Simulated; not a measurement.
Geometry relaxation of Al3Ga4SiN8 (charge −1) (part 1 of 2)

Al3Ga4SiN8 (defect cell, 16 atoms in the cell, total charge −1), computed with DFT, PBE, plane waves, PAW, no spin polarisation.

The structure derives from a Materials Project entry. Some settings of this run were made unusual or wrong on purpose. Figures and captions count atoms from 1; the log counts them from 0 in places.

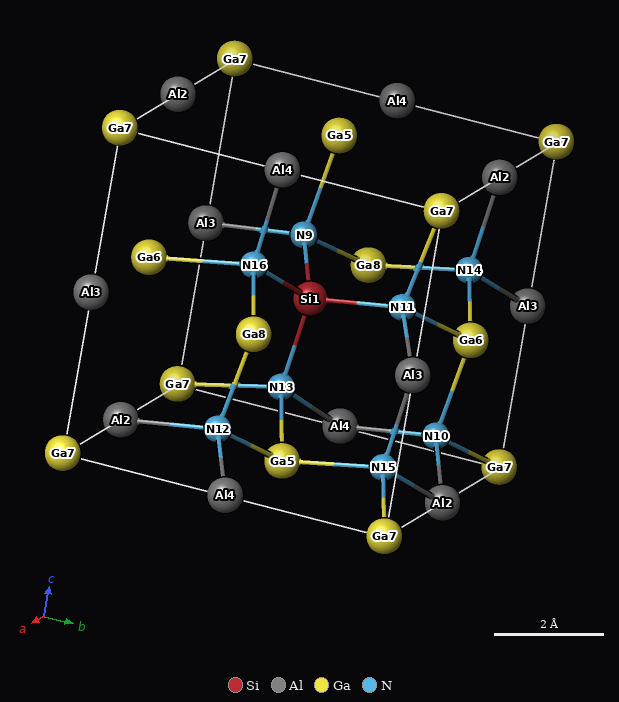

Figure 1. The structure as given in the input (ball-and-stick view of the cell of the calculation, seen slightly off an axis; atoms are numbered from 1 in the order of the input). Near neighbours in the crystal (not all of them lie inside the picture): Si has 4 N at 1.82 Å; Al has 4 N at 1.89 to 1.95 Å; Ga has 4 N at 1.96 to 2.02 Å; N has 1 Al at 1.95 Å, 2 Ga at 2.02 Å and 1 Si at 1.82 Å; N has 2 Al at 1.89 to 1.91 Å and 2 Ga at 1.96 Å.

### Input file
```yaml
crystal:
  lattice:
    - [3.1682734759, 3.1682734759, -4.4631407588]
    - [-3.1682734759, 3.1682734759, 4.4631407588]
    - [3.1682734759, -3.1682734759, 4.4631407588]
  atoms:
    - { symbol: Si, position: [0.5, 0.5, 0.5] }
    - { symbol: Al, position: [0.5, 0.0, 0.0] }
    - { symbol: Al, position: [0.0, -0.0024339047, 0.4975660953] }
    - { symbol: Al, position: [0.0, 0.5024339047, 0.0024339047] }
    - { symbol: Ga, position: [0.5056522669, 0.5028261335, 0.0028261335] }
    - { symbol: Ga, position: [0.4943477331, -0.0028261335, 0.4971738665] }
    - { symbol: Ga, position: [0.0, -0.0028261335, 0.0028261335] }
    - { symbol: Ga, position: [0.0, 0.5028261335, 0.4971738665] }
    - { symbol: "N", position: [0.2618176734, 0.3748733824, 0.6130557089] }
    - { symbol: "N", position: [0.2497458433, 0.8686687796, 0.1189229364] }
    - { symbol: "N", position: [0.7381823266, 0.8512380355, 0.6130557089] }
    - { symbol: "N", position: [0.7502541567, 0.3691770931, 0.1189229364] }
    - { symbol: "N", position: [0.2618176734, 0.3869442911, 0.1487619645] }
    - { symbol: "N", position: [0.2497458433, 0.8810770636, 0.6308229069] }
    - { symbol: "N", position: [0.7502541567, 0.8810770636, 0.1313312204] }
    - { symbol: "N", position: [0.7381823266, 0.3869442911, 0.6251266176] }
  host:
    lattice:
      - [3.1682734759, 0.0, 0.0]
      - [0.0, 3.1682734759, 0.0]
      - [0.0, 0.0, 4.4631407588]
    atoms:
      - { symbol: Al, position: [0.5, 0.5, 0.5] }
      - { symbol: Ga, position: [0.0, 0.0, 0.0] }
      - { symbol: "N", position: [0.5, 0.0, 0.7382749162] }
      - { symbol: "N", position: [0.0, 0.5, 0.2617250838] }
total_charge: -1
basis:
  ecutwfc: 420
  xc_grid: 2
kpoints:
  mp_grid: { grid: [5, 4, 6], shift: [0.0, 0.0, 0.0] }
hamiltonian:
  xc: pbe
scf:
  occupations: { method: gaussian, width: 0.01 }
  max_iter: 80
output:
  forces: true
  eigenvalues: true
relax:
  adjacent_minimum: "off"
  f_tol: 0.025
  max_steps: 45
```

Machine: 4 threads of Intel Xeon @ 2.70GHz, 189 GiB of memory available, shared host.

Command:
```bash
dft run input.yaml --threads 4 --pin off --max-ram 10240MiB --backend cpu --events-out ev --progress --plain --runs-dir out
```

### Log
```
Warning: crystal.symmetry: narrowed to the stabiliser of the k-point mesh — unitary ops 8 → 1; excluded 7 operations that carry a point of the 5×4×6 mesh (shift [0, 0, 0]) off the mesh (the run samples exactly the mesh kpoints.mp_grid names, as under crystal.symmetry.detect: false, and its converged state has the mesh's symmetry, not the crystal's; ε∞, the Born charges and the force constants of a linear response (`dielectric:` by the response, `phonons.method: dfpt`) are averaged over those of the crystal's operations that the state keeps within a tolerance, where `mesh_tensors`, `unaveraged_element` or `gamma_mean_max_change_ev_ang2` stands beside them; a row that `dielectric.field_direction` solves alone is averaged likewise, with nothing beside; a Γ-centred mesh of equal divisions is mapped onto itself by every operation and keeps the whole group, as does a half-shifted one under kpoints.further_shifts: images)
The last accepted step is kept in [file] (removed where the run ends without a failure and the disk answers)
Engine: dft, x86_64-unknown-linux-gnu
Pseudopotentials: kind: paw
Pseudopotential: Si, paw, valence charge 4, recommended cutoff 420 eV (normal), Si.paw
Pseudopotential: Al, paw, valence charge 3, recommended cutoff 420 eV (normal), Al.paw
Pseudopotential: Ga, paw, valence charge 13, recommended cutoff 420 eV (normal), Ga.paw
Pseudopotential: N, paw, valence charge 5, recommended cutoff 420 eV (normal), N.paw
Functional definition: PBE
  parameter kappa = 0.804
  parameter beta = 0.06672455060314922
  exchange = pbe_x(kappa = kappa, mu = beta*pi^2/3)
  correlation = pbe_c(beta = beta)
Crystal: 16 atoms, lattice volume = 179.203 Å³
Basis set: ecut = 420 eV, 3495 PW (Γ), exchange–correlation on 90×90×90 points (8 copies of the dense FFT grid, shifted against one another)
Bands: 69, of which v1, the nominal top of the filled ones, is band 53 counted from 1 (52 counted from 0)
Symmetry: 1 space group operations
k-points: 62 of 120 (time reversal used)
Non-local potential: Si, projectors of the file, l = 0: 2, l = 1: 2, l = 2: 2
Non-local potential: Al, projectors of the file, l = 0: 2, l = 1: 2, l = 2: 1
Non-local potential: Ga, projectors of the file, l = 0: 2, l = 1: 2, l = 2: 3, l = 3: 1
Non-local potential: N, projectors of the file, l = 0: 2, l = 1: 2, l = 2: 1
PAW form: soft (Blöchl's): semilocal exchange-correlation on the pseudo side does not see the compensation charge
PAW one-centre angular grid: Si, 110 points (default); XC on 64 Gauss nodes
PAW one-centre angular grid: Al, 110 points (default); XC on 64 Gauss nodes
PAW one-centre angular grid: Ga, 590 points (default); XC on 64 Gauss nodes
PAW one-centre angular grid: N, 110 points (default); XC on 64 Gauss nodes
Initial density: superposition of atomic densities (neutral atoms scaled as one to the charged cell's electrons: chi_scale 0, normalization atom), corrected by the library's trained network
Initial wavefunctions: pseudopotential atomic-orbital guess
Functional: x = pbe(κ = 0.804, μ = 0.2195149727645171), c = pbe(β = 0.06672455060314922)
SCF iter   1: F=—  HF=-20452.881478 eV  |F-HF|=—  |Δ(HF+E_count)|=         —  Δρ=3.54e-2  dr2=1.89e0  ethr=1.77e-3  ⟨swp⟩=6.6  Hψ=19242  notcnv=0  defer=186
preconditioner: auto → Resta (q_TF=auto, 2.500 Å⁻¹)  ε∞=4.8  [insulator: Δε(μ)=0.021 eV  Ē_g=14.658 eV  σ=0.010 eV  W_gap=0.86  n_scr=58 (ndim 8)  ℏωp=28.6 eV  f_vac=0.000  D(μ)=1.71/eV (n_scr^D=8)  ε∞_Penn≈4.8]
SCF iter   2: F=—  HF=-20452.283258 eV  |F-HF|=—  |Δ(HF+E_count)|=   5.98e-1  Δρ=1.01e-2  dr2=2.54e-1  ethr=1.77e-3  ⟨swp⟩=2.1  Hψ=8196  notcnv=0  defer=553
SCF iter   3: F=—  HF=-20452.187584 eV  |F-HF|=—  |Δ(HF+E_count)|=   9.57e-2  Δρ=5.69e-3  dr2=7.43e-2  ethr=2.39e-4  ⟨swp⟩=2.0  Hψ=7160  notcnv=0  defer=553
SCF iter   4: F=—  HF=-20452.174744 eV  |F-HF|=—  |Δ(HF+E_count)|=   1.28e-2  Δρ=2.10e-3  dr2=6.58e-3  ethr=7.01e-5  ⟨swp⟩=2.5  Hψ=7237  notcnv=0  defer=553
SCF iter   5: F=—  HF=-20452.177886 eV  |F-HF|=—  |Δ(HF+E_count)|=   3.14e-3  Δρ=1.01e-3  dr2=1.12e-3  ethr=6.21e-6  ⟨swp⟩=2.0  Hψ=7917  notcnv=0  defer=553
SCF iter   6: F=—  HF=-20452.177945 eV  |F-HF|=—  |Δ(HF+E_count)|=   5.90e-5  Δρ=1.29e-4  dr2=2.95e-5  ethr=1.06e-6  ⟨swp⟩=2.5  Hψ=6939  notcnv=0  defer=553
SCF iter   7: F=-20452.177963 eV  HF=-20452.177971 eV  |F-HF|=8.20e-6  |Δ(HF+E_count)|=   2.59e-5  Δρ=7.79e-5  dr2=1.09e-5  ethr=1.47e-8  ⟨swp⟩=14.1  Hψ=20942  notcnv=0
SCF 1 converged in 7 iterations: F = -20452.177963 eV  dr2 = 1.09e-5
  greatest PAW one-centre occupation: 0.995 electrons in one spin orbital (limit 2), on the Ga atom at site 7 (counted from 0), in its partial waves of l = 2
relax step   1: F+E_penalty+E_count = -20452.17796267 eV  Δ(F+E_penalty+E_count) = +0.000e0 eV  max|allowed force component| = 3.226e-1 eV/Å  Δτ_max = 0.0000 Å  (7 SCF iters, dr2 threshold 1.56e-5 eV, accepted)
Initial density: handed on by an earlier stage of this run
Initial wavefunctions: those handed on with the density
iter 1 solved again at ethr=3.12e-6 eV; its pass at ethr=3.10e-3 eV (dr2=3.30e-3 eV) is discarded
SCF iter   1: F=—  HF=-20452.202791 eV  |F-HF|=—  |Δ(HF+E_count)|=         —  Δρ=1.83e-3  dr2=3.44e-3  ethr=3.12e-6  ⟨swp⟩=1.9  Hψ=11125  notcnv=0  defer=557
preconditioner: auto → Resta (q_TF=auto, 2.500 Å⁻¹)  ε∞=4.5  [insulator: Δε(μ)=0.021 eV  Ē_g=15.374 eV  σ=0.010 eV  W_gap=0.86  n_scr=58 (ndim 8)  ℏωp=28.6 eV  f_vac=0.000  D(μ)=1.69/eV (n_scr^D=8)  ε∞_Penn≈4.5]
SCF iter   2: F=—  HF=-20452.202165 eV  |F-HF|=—  |Δ(HF+E_count)|=   6.26e-4  Δρ=8.25e-4  dr2=6.58e-4  ethr=3.12e-6  ⟨swp⟩=2.1  Hψ=5731  notcnv=0  defer=557
SCF iter   3: F=—  HF=-20452.202108 eV  |F-HF|=—  |Δ(HF+E_count)|=   5.75e-5  Δρ=3.09e-4  dr2=1.23e-4  ethr=6.20e-7  ⟨swp⟩=2.3  Hψ=6427  notcnv=0  defer=557
SCF iter   4: F=—  HF=-20452.202107 eV  |F-HF|=—  |Δ(HF+E_count)|=   7.72e-7  Δρ=7.50e-5  dr2=1.29e-5  ethr=1.16e-7  ⟨swp⟩=2.8  Hψ=6843  notcnv=0  defer=557
SCF iter   5: F=-20452.202107 eV  HF=-20452.202107 eV  |F-HF|=8.92e-8  |Δ(HF+E_count)|=   4.91e-8  Δρ=1.49e-5  dr2=4.40e-7  ethr=6.14e-9  ⟨swp⟩=12.2  Hψ=19053  notcnv=0
SCF 2 converged in 5 iterations: F = -20452.202107 eV  dr2 = 4.40e-7
relax step   2: F+E_penalty+E_count = -20452.20210695 eV  Δ(F+E_penalty+E_count) = -2.414e-2 eV  max|allowed force component| = 1.745e-1 eV/Å  Δτ_max = 0.0144 Å  (5 SCF iters, dr2 threshold 6.50e-6 eV, accepted)
SCF iter   1: F=—  HF=-20452.217878 eV  |F-HF|=—  |Δ(HF+E_count)|=         —  Δρ=2.57e-3  dr2=8.79e-3  ethr=7.19e-5  ⟨swp⟩=3.1  Hψ=9617  notcnv=0  defer=561
preconditioner: auto → Kerker (q_TF=auto, 2.500 Å⁻¹)  [metal: Δε(μ)=0.003 eV  Ē_g=15.374 eV  σ=0.010 eV  W_gap=0.19  n_scr=58 (ndim 8)  ℏωp=28.6 eV  f_vac=0.000  D(μ)=5.52/eV (n_scr^D=50)]
SCF iter   2: F=—  HF=-20452.216572 eV  |F-HF|=—  |Δ(HF+E_count)|=   1.31e-3  Δρ=1.25e-3  dr2=2.19e-3  ethr=8.29e-6  ⟨swp⟩=2.0  Hψ=5406  notcnv=0  defer=562
SCF iter   3: F=—  HF=-20452.216345 eV  |F-HF|=—  |Δ(HF+E_count)|=   2.27e-4  Δρ=4.09e-4  dr2=4.50e-4  ethr=2.06e-6  ⟨swp⟩=2.3  Hψ=6131  notcnv=0  defer=562
SCF iter   4: F=—  HF=-20452.216407 eV  |F-HF|=—  |Δ(HF+E_count)|=   6.17e-5  Δρ=1.47e-4  dr2=7.21e-5  ethr=4.25e-7  ⟨swp⟩=2.8  Hψ=7204  notcnv=0  defer=562
SCF iter   5: F=—  HF=-20452.216407 eV  |F-HF|=—  |Δ(HF+E_count)|=   7.78e-7  Δρ=9.03e-5  dr2=1.63e-5  ethr=6.80e-8  ⟨swp⟩=2.0  Hψ=6702  notcnv=0  defer=562
SCF iter   6: F=—  HF=-20452.216395 eV  |F-HF|=—  |Δ(HF+E_count)|=   1.28e-5  Δρ=2.69e-5  dr2=2.43e-6  ethr=1.54e-8  ⟨swp⟩=2.0  Hψ=6941  notcnv=0  defer=562
SCF iter   7: F=-20452.216394 eV  HF=-20452.216394 eV  |F-HF|=6.86e-8  |Δ(HF+E_count)|=   1.55e-7  Δρ=7.41e-6  dr2=1.41e-7  ethr=1.79e-9  ⟨swp⟩=13.5  Hψ=19299  notcnv=0
SCF 3 converged in 7 iterations: F = -20452.216394 eV  dr2 = 1.41e-7
relax step   3: F+E_penalty+E_count = -20452.21639441 eV  Δ(F+E_penalty+E_count) = -1.429e-2 eV  max|allowed force component| = 4.189e-2 eV/Å  Δτ_max = 0.0197 Å  (7 SCF iters, dr2 threshold 1.90e-6 eV, accepted)
SCF iter   1: F=—  HF=-20452.216602 eV  |F-HF|=—  |Δ(HF+E_count)|=         —  Δρ=3.40e-4  dr2=2.27e-4  ethr=1.37e-6  ⟨swp⟩=2.4  Hψ=9200  notcnv=0  defer=558
preconditioner: auto → Kerker (q_TF=auto, 2.500 Å⁻¹)  [metal: Δε(μ)=0.003 eV  Ē_g=15.372 eV  σ=0.010 eV  W_gap=0.19  n_scr=58 (ndim 8)  ℏωp=28.6 eV  f_vac=0.000  D(μ)=5.57/eV (n_scr^D=50)]
SCF iter   2: F=—  HF=-20452.216563 eV  |F-HF|=—  |Δ(HF+E_count)|=   3.90e-5  Δρ=1.69e-4  dr2=6.79e-5  ethr=2.14e-7  ⟨swp⟩=1.0  Hψ=4960  notcnv=0  defer=558
SCF iter   3: F=—  HF=-20452.216635 eV  |F-HF|=—  |Δ(HF+E_count)|=   7.12e-5  Δρ=5.16e-5  dr2=9.17e-6  ethr=6.41e-8  ⟨swp⟩=2.2  Hψ=5575  notcnv=0  defer=558
SCF iter   4: F=—  HF=-20452.216633 eV  |F-HF|=—  |Δ(HF+E_count)|=   1.74e-6  Δρ=1.80e-5  dr2=8.92e-7  ethr=8.65e-9  ⟨swp⟩=2.0  Hψ=5263  notcnv=0  defer=558
SCF iter   5: F=—  HF=-20452.216633 eV  |F-HF|=—  |Δ(HF+E_count)|=   1.20e-7  Δρ=8.84e-6  dr2=1.85e-7  ethr=8.41e-10  ⟨swp⟩=2.0  Hψ=6807  notcnv=0  defer=558
SCF iter   6: F=-20452.216633 eV  HF=-20452.216633 eV  |F-HF|=2.23e-8  |Δ(HF+E_count)|=   8.81e-8  Δρ=3.76e-6  dr2=4.27e-8  ethr=9.43e-11  ⟨swp⟩=10.4  Hψ=18369  notcnv=0
SCF 4 converged in 6 iterations: F = -20452.216633 eV  dr2 = 4.27e-8
relax step   4: F+E_penalty+E_count = -20452.21663254 eV  Δ(F+E_penalty+E_count) = -2.381e-4 eV  max|allowed force component| = 1.546e-2 eV/Å  Δτ_max = 0.0028 Å  (6 SCF iters, accepted)
```

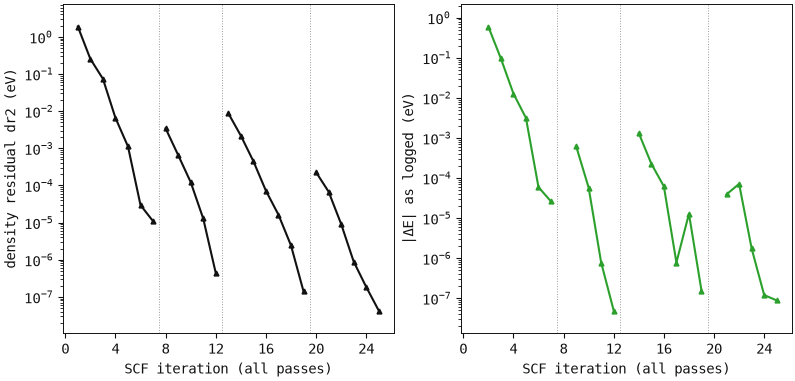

Figure 2. Convergence of the self-consistent field: density residual dr2 and size of the energy change against the SCF iteration. The dotted lines part the SCF passes of the relaxation: geometry steps, rejected trials and re-solves on a re-selected basis. The passes take 7, 5, 7 and 6 iterations.

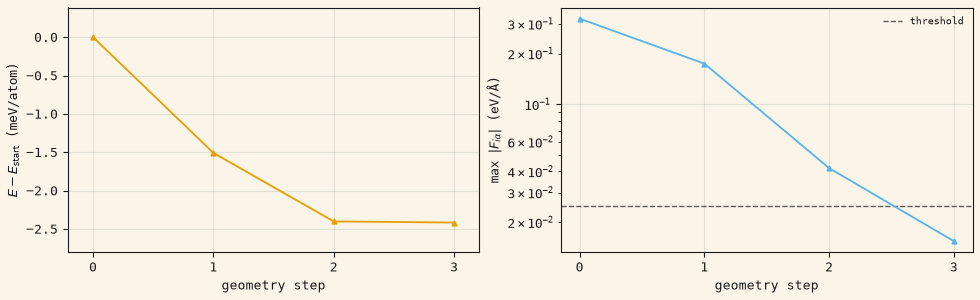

Figure 3. Progress of the relaxation, step by step (the first geometry is step 0 here and step 1 in the log).

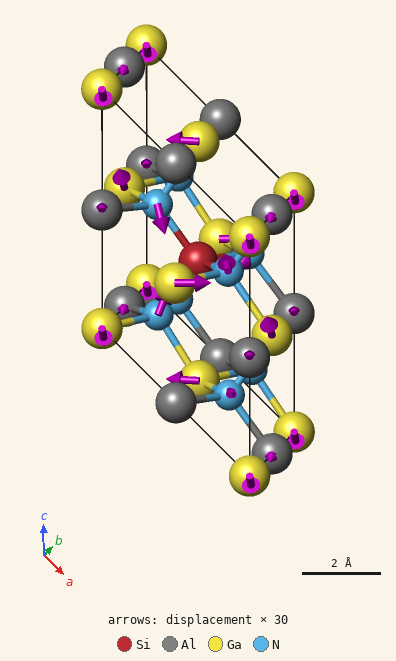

Figure 4. The starting structure with the displacements as pink arrows, magnified 30 times (ball-and-stick view of the cell of the calculation, seen slightly off an axis). The atom that moves furthest is Ga6 (0.032 Å). By element the largest moves are Ga 0.032 Å, N 0.028 Å, Al 0.010 Å, Si 0.001 Å. The cell stays as it was. Among the contacts that change: Si1–N11 1.816 → 1.793 Å, Ga5–N12 1.955 → 1.967 Å, Al2–N10 1.908 → 1.917 Å, Al3–N11 1.953 → 1.945 Å. Among the angles that change: N9–Ga8–N16 114.4° → 116.9°, N13–Al4–N16 116.3° → 118.3°. The energy falls by 2.4 meV per atom in 3 geometry steps. Largest force component: 0.32 eV/Å at the start, 0.015 eV/Å at the end. (Atoms are counted from 1 in the order of the input.)

Cost: the run behind this (16 atoms in its input) needed 90 s of wall time on 4 threads of Intel Xeon at 2.7 GHz. The machine was shared, so the time is rough. The program was a development build.
